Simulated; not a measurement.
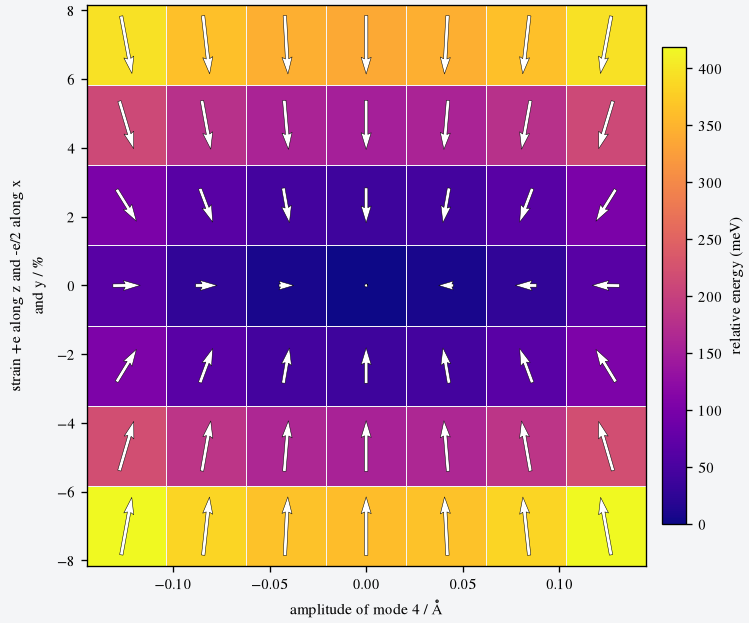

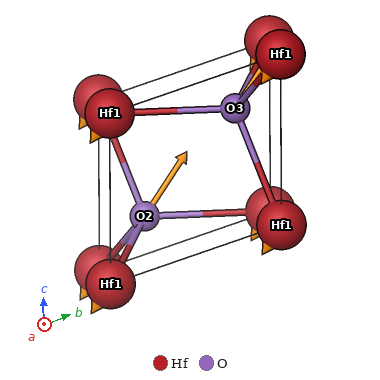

Energy landscape of HfO₂ (Fm-3m, No. 225; 3 atoms in the cell). 
- The energy is mapped over a normal mode and a strain (zone-centre modes of the 3-atom cell of this scan) (x, y and z along the cube axes).
- Coordinates scanned: (1) amplitude of mode 4 (238 cm⁻¹), largest displacement in the unstrained cell; (2) strain +e along z and -e/2 along x and y.
- Nothing is relaxed (the pattern is fixed in fractional coordinates).
- The scan uses a 7 × 7 grid; 28 points were computed and 21 follow by symmetry.
- Points are written as (first, second).
- All energies are given in meV per cell relative to the lowest grid point.
- The calculation used DFT PBEsol, scalar-relativistic, plane waves, PAW. Settings: cutoff 520 eV, k-mesh 8×8×8, gaussian smearing 0.05 eV, no spin polarisation.

In the figure: one coloured cell a grid point, arrows along the force (downhill), their lengths compressed. The second picture is the structure at the lowest point

Q: Describe this landscape.

A: The lowest grid point is at (0.000 Å, 0.00 %). It is the only kind of minimum in the scanned range. The highest grid point, (−0.124 Å, −7.00 %), lies 419 meV above the lowest. The gap on the k-mesh is 3.7 eV at the lowest point and runs from 2.3 to 3.7 eV over the map.

The whole map (28 points run) took 7.8 min on 1 thread of Arm Neoverse N1, with other jobs on the host.

PAW datasets: the set soft_1.
